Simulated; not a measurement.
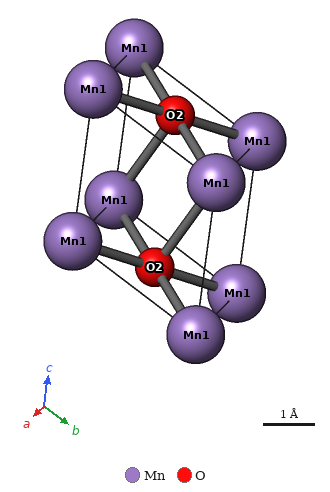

Figure 1. The structure (ball-and-stick view of the reduced cell, seen slightly off an axis; atoms are numbered from 1 in the order of the input).

# Band-structure calculation of MnO

- system: MnO (I4/mmm, 2 atoms in the cell)
- method: DFT, LDA, all-electron LAPW, scalar-relativistic, spin-polarised

The structure derives from an entry of the Crystallography Open Database. It belongs to a series of runs on one base structure; here: equal xx and yy strain of -3 %. Figures and captions count atoms from 1; the log counts them from 0 in places.

**Log**
```
LAPW: plane waves up to 10.273 Å⁻¹, error target 2.5e-4 eV per atom; small_component_spin mean_spin; O in spheres of 0.988 Å, 8 of its electrons in bands, Dirac shells []; Mn in spheres of 1.167 Å, 15 of its electrons in bands, Dirac shells [] (how accurate: hamiltonian.pseudopotentials.lapw.basis_error, Limitations)
Engine: dft, x86_64-unknown-linux-gnu
Pseudopotentials: kind: all_electron
Pseudopotential: Mn, LAPW, valence charge 15, lapw/all_electron/scalar/gaussian/Mn, Koelling and Harmon's equation, gaussian nucleus
Pseudopotential: O, LAPW, valence charge 8, lapw/all_electron/scalar/gaussian/O, Koelling and Harmon's equation, gaussian nucleus
Functional definition: SPW92
  exchange = slater_x
  correlation = pw_c
Crystal: 2 atoms, lattice volume = 20.645 Å³
Basis set: ecut = 402.1180591805525 eV, 363 PW (Γ), FFT grids on a1−a2, a2, a3, exchange–correlation at level 2
Bands: 18, of which v1, the nominal top of the filled ones, is band 12 counted from 1 (11 counted from 0)
Symmetry: 16 space group operations
Space group: I4/mmm (ITA 139), of the structure as read, at distance tolerance 2.7e-5 Å
Magnetic group: BNS 139.531 (UNI 1191), of the structure as read, at distance tolerance 2.7e-5 Å
k-points: 349 of 4096
Non-local potential: Mn, projectors of the file, none
Non-local potential: O, projectors of the file, none
Initial density: superposition of atomic densities (chi_scale 0.1, normalization cell, long waves kept (reshape's long-wave potential 0.00 eV rms))
Starting moments: Σ|m| = 4 μB on 1 of 2 sites
Initial wavefunctions: plane waves of lowest kinetic energy (no species holds an atomic orbital)
Functional: x = slater, c = lda
iter 1 solved again at ethr=7.30e-3 eV; its pass at ethr=1.00e-1 eV (dr2=1.68e0 eV) is discarded
SCF iter   1: F=—  HF=-33507.330704 eV  |F-HF|=—  |Δ(HF+E_count)|=         —  Δρ=5.25e-2 (↑4.95e-2 ↓5.25e-2)  dr2=1.68e0  dr2_m=1.52e-1  M=4.753 μB ∫|m|=4.753 μB  β_m=0.30  ethr=7.30e-3  ⟨swp⟩=2.0  Hψ=81256  notcnv=0
Mixer restart at iter 1: flushing history
preconditioner: auto → none  [metal: Δε(μ)=0.003 eV  Ē_g=14.153 eV  σ=0.050 eV  W_gap=0.02  n_scr=8 (ndim 8)  ℏωp=29.5 eV  f_vac=0.000  D(μ)=1.02/eV (n_scr^D=14)  sad-step TF]
SCF iter   2: F=—  HF=-33506.457922 eV  |F-HF|=—  |Δ(HF+E_count)|=   8.73e-1  Δρ=2.35e-2 (↑2.35e-2 ↓2.13e-2)  dr2=3.58e-1  dr2_m=2.67e-2  M=4.521 μB ∫|m|=4.521 μB  β_m=0.37  ethr=7.29e-3  ⟨swp⟩=2.0  Hψ=36994  notcnv=0
SCF iter   3: F=—  HF=-33506.388327 eV  |F-HF|=—  |Δ(HF+E_count)|=   6.96e-2  Δρ=1.03e-2 (↑1.03e-2 ↓7.52e-3)  dr2=6.87e-2  dr2_m=2.47e-3  M=4.429 μB ∫|m|=4.429 μB  β_m=0.54  ethr=1.56e-3  ⟨swp⟩=2.0  Hψ=37688  notcnv=0
iter 4 solved again at ethr=4.79e-6 eV; its pass at ethr=2.99e-4 eV (dr2=1.10e-3 eV) is discarded
SCF iter   4: F=—  HF=-33506.389716 eV  |F-HF|=—  |Δ(HF+E_count)|=         —  Δρ=2.23e-3 (↑1.72e-3 ↓2.23e-3)  dr2=1.10e-3  dr2_m=3.74e-4  M=4.411 μB ∫|m|=4.411 μB  β_m=0.54  ethr=4.79e-6  ⟨swp⟩=2.0  Hψ=60280  notcnv=0
Mixer restart at iter 4: flushing history
the basis was enlarged: its passes take 148.8 KiB over the memory plan, 2 of 2 planned eigensolver slots
SCF iter   5: F=—  HF=-33506.391260 eV  |F-HF|=—  |Δ(HF+E_count)|=   1.54e-3  Δρ=1.93e-3 (↑1.93e-3 ↓4.97e-4)  dr2=1.33e-3  dr2_m=1.44e-4  M=4.404 μB ∫|m|=4.404 μB  β_m=0.50  ethr=4.78e-6  ⟨swp⟩=2.9  Hψ=36856  notcnv=0
SCF iter   6: F=—  HF=-33506.390291 eV  |F-HF|=—  |Δ(HF+E_count)|=   9.69e-4  Δρ=6.81e-4 (↑6.81e-4 ↓6.20e-4)  dr2=7.40e-5  dr2_m=5.82e-5  M=4.406 μB ∫|m|=4.406 μB  β_m=0.63  ethr=4.78e-6  ⟨swp⟩=2.4  Hψ=33673  notcnv=0
SCF iter   7: F=—  HF=-33506.390490 eV  |F-HF|=—  |Δ(HF+E_count)|=   2.00e-4  Δρ=2.82e-4 (↑2.05e-4 ↓2.82e-4)  dr2=1.85e-6  dr2_m=1.02e-5  M=4.403 μB ∫|m|=4.403 μB  β_m=0.57  ethr=3.22e-7  ⟨swp⟩=2.0  Hψ=33401  notcnv=0
SCF iter   8: F=—  HF=-33506.390502 eV  |F-HF|=—  |Δ(HF+E_count)|=   1.16e-5  Δρ=6.13e-5 (↑6.13e-5 ↓4.39e-5)  dr2=1.49e-7  dr2_m=4.90e-7  M=4.403 μB ∫|m|=4.403 μB  β_m=0.69  ethr=8.04e-9  ⟨swp⟩=3.0  Hψ=37278  notcnv=0
SCF iter   9: F=—  HF=-33506.390501 eV  |F-HF|=—  |Δ(HF+E_count)|=   5.26e-7  Δρ=8.59e-6 (↑8.59e-6 ↓2.95e-6)  dr2=1.64e-8  dr2_m=3.54e-9  M=4.403 μB ∫|m|=4.403 μB  β_m=0.85  ethr=6.46e-10  ⟨swp⟩=2.8  Hψ=35010  notcnv=0
SCF iter  10: F=—  HF=-33506.390501 eV  |F-HF|=—  |Δ(HF+E_count)|=   1.24e-9  Δρ=2.03e-6 (↑2.03e-6 ↓1.42e-6)  dr2=5.56e-10  dr2_m=3.99e-10  M=4.403 μB ∫|m|=4.403 μB  β_m=0.92  ethr=7.13e-11  ⟨swp⟩=2.3  Hψ=33688  notcnv=0
SCF iter  11: F=-33506.390501 eV  HF=-33506.390501 eV  |F-HF|=2.91e-11  |Δ(HF+E_count)|=   1.61e-9  Δρ=9.27e-8 (↑9.27e-8 ↓3.58e-8)  dr2=9.46e-13  dr2_m=6.25e-13  M=4.403 μB ∫|m|=4.403 μB  ethr=5.87e-12 (applied; sched 2.42e-12)  ⟨swp⟩=2.5  Hψ=34052  notcnv=0
SCF 1 converged in 11 iterations: F = -33506.390501 eV  dr2 = 9.46e-13
```

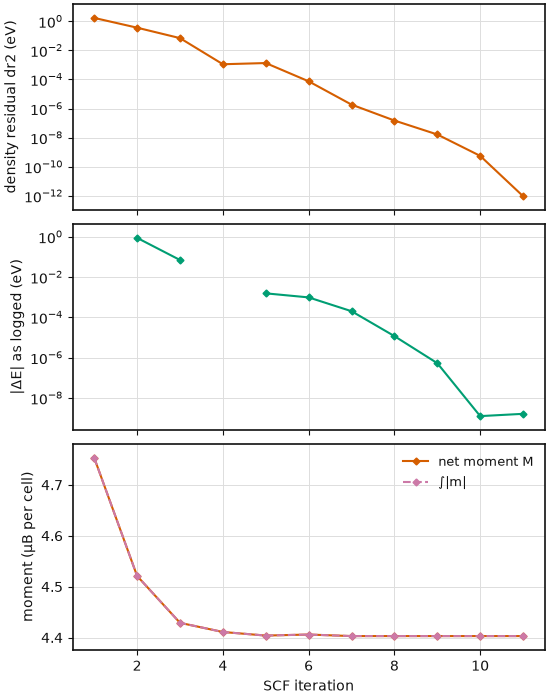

Figure 2. Convergence of the self-consistent field: density residual dr2, size of the energy change and magnetic moment against the SCF iteration. The residual falls almost steadily, with no more than small rises. The net moment goes from 4.8 to 4.4 μB per cell.

```
NSCF: frozen V_eff on 41 k-points
SCF converged after 11 iterations
Magnetization: 4.4032 μB (13.7016 up, 9.2984 down)
Absolute magnetization: 4.4034 μB (∫|ρ↑−ρ↓|)
Spin contamination: 0.0147 ħ² per cell (⟨S²⟩ above its minimum at these occupations)
Per-site moments (μB) at R_I (Å): [(3.978716140145421, 1.1674061450994804), (0.20730169385447184, 0.9879338227834508)]
Free energy (F): -33506.390501 eV
Harris-Foulkes:  -33506.390501 eV  (|F-HF|=2.91e-11)
Internal energy: -33506.381019 eV  (E = F + TS)
E sigma→0 (E₀):  -33506.385760 eV
Entropy (-TS):   -0.009482 eV (-4.741 meV/atom)
Fermi energy:    14.354791 eV
--- Per-component energies (eV) ---
  E_band       = -1205.817507
  E_kinetic    = 33879.705018
  E_xc         = -1586.581526
  E_electrostatic = -65799.504511  (all electrons and nuclei)
  E_smearing   = -0.009482  (= −TS)
  E_closure    = 0.000000  (closes the sum)
  E_atoms      = -33488.084494  (free atoms, spherical and without spin; not in F)
  Σ components = -33506.390501   (vs F -33506.390501, Δ=0.00e0)
  Basis errors (estimates in eV, not in F): energy 9.3e-5 per atom: plane waves 8.1e-5 (4.5e-5 summed), levels above the bands 1.4e-125, relativity 5.5e-9, radial functions 1.2e-5, core shells 1.2e-7; eigenvalues (radial functions only) 5.2e-7; not estimated: angular momenta, meshes, grids; target (lapw.basis_error) 2.5e-4; muffin-tin radii O 0.988 Å, Mn 1.167 Å
--- Forces (eV/Å), atoms counted from 1 ---
  atom   1  Mn     0.00000000     0.00000000     0.00000000
  atom   2  O      0.00000000     0.00000000     0.00000000
  max |Σ_I F_I| component: 5.52e-30 eV/Å
--- Stress (GPa, compression-positive) ---
      -11.225844       0.000000       0.000000
        0.000000     -11.225844       0.000000
        0.000000       0.000000     -10.542817
  P = ⅓ Tr σ = -10.9982 GPa (-109.982 kbar)
--- Band table (eV; the first three rows and the last of 698) ---
  k-point 0 ↑: bands = ["-489.3280", "-66.3610", "-35.4525", "-35.4525", "-35.4410", "-6.2913", "10.1611", "10.1611", "10.2245", "11.1297", "11.2806", "11.2806", "11.7079", "11.8264", "14.2152", "28.4846", "31.0087", "31.0087"]
  k-point 1 ↑: bands = ["-489.3280", "-66.3606", "-35.4552", "-35.4528", "-35.4422", "-6.2521", "9.7990", "9.9357", "9.9719", "11.2212", "11.3313", "11.3829", "11.9363", "12.0588", "14.4919", "28.0260", "30.8754", "30.9248"]
  k-point 2 ↑: bands = ["-489.3280", "-66.3596", "-35.4638", "-35.4538", "-35.4447", "-6.1386", "9.0227", "9.4840", "9.5141", "11.3653", "11.4386", "11.5479", "12.4339", "12.5701", "15.1659", "26.9739", "30.3563", "30.5925"]
  k-point 348 ↓: bands = ["-489.1208", "-62.0955", "-31.3685", "-31.3670", "-31.3670", "-4.8009", "7.3460", "9.6366", "9.6366", "12.8717", "15.8923", "16.3055", "16.4305", "16.4305", "21.3040", "22.9842", "27.2638", "29.8670"]
```

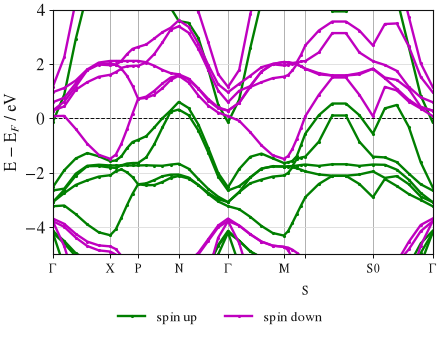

Figure 3. Band structure along Γ–X–P–N–Γ–M–S–S0–Γ, with energies from the Fermi level. Bands cross the Fermi level: a metal at this level of theory.

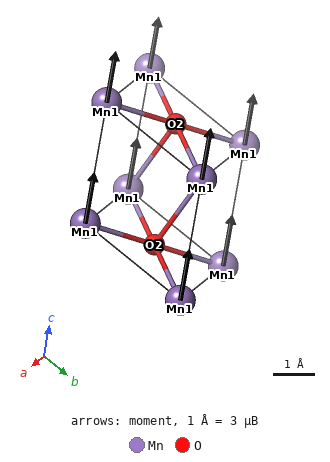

Figure 4. Magnetic moments of the sites as black arrows (ball-and-stick view of the reduced cell, seen slightly off an axis; atoms are numbered from 1 in the order of the input); small moments hardly show. The run is collinear, so the axis drawn is arbitrary. Site moments: Mn1 (3.98 μB); O2 (0.21 μB). They are counted near the atoms and needn't add up to the moment of the cell.

This output came from the following input.

**Input**
```yaml
crystal:
  lattice:
    - [0.0, 2.15534, 2.222]
    - [2.15534, 0.0, 2.222]
    - [2.15534, 2.15534, 0.0]
  atoms:
    - { symbol: Mn, position: [0.0, 0.0, 0.0], spin: 4.0 }
    - { symbol: O, position: [0.5, 0.5, 0.5] }
magnetization:
  spin_polarized: true
kpoints:
  mp_grid: { grid: [16, 16, 16] }
  band_path:
    path:
      - [0.0, 0.0, 0.0]
      - [0.0, 0.5, 0.5]
      - [0.25, 0.75, 0.5]
      - [0.0, 0.5, 0.0]
      - [0.0, 0.0, 0.0]
      - [0.5, 0.5, 0.0]
      - [0.3676125, 0.6323875, 0.0]
      - [-0.3676125, 0.3676125, 0.0]
      - [0.0, 0.0, 0.0]
    npoints: 5
scf:
  occupations: { method: fermi_dirac, width: 0.05 }
hamiltonian:
  xc: lda
  pseudopotentials: { kind: all_electron, lapw: { basis_error: 0.00025 } }
output:
  forces: true
  stress: true
  eigenvalues: true
```

Launched with:
```bash
dft run input.yaml --threads 1 --pin off --max-ram 3072MiB --backend cpu --events-out ev --progress --plain --runs-dir out
```

**Key numbers**

| quantity | value |
| --- | --- |
| outcome | converged |
| space group (tolerance 0.01 Å) | I4/mmm (139) |
| electrons in bands | 23 |
| free energy | −33506.3905 eV |
| Fermi energy | 14.355 eV |
| net moment of the cell | 4.40 μB |
| integrated absolute moment | 4.40 μB |
| pressure | −11.00 GPa |
| electronic character | metal |
| largest force (length of the vector) | under 0.001 eV/Å |
| hardware | 1 thread of Intel Xeon (Sapphire Rapids), 64 GiB of memory available, shared host |
| wall time | 1.9 min |
| peak memory | 1.3 GiB |

**Remarks**

The cell is under a tension of 11.0 GPa at this level, so it is not at its volume of zero pressure.
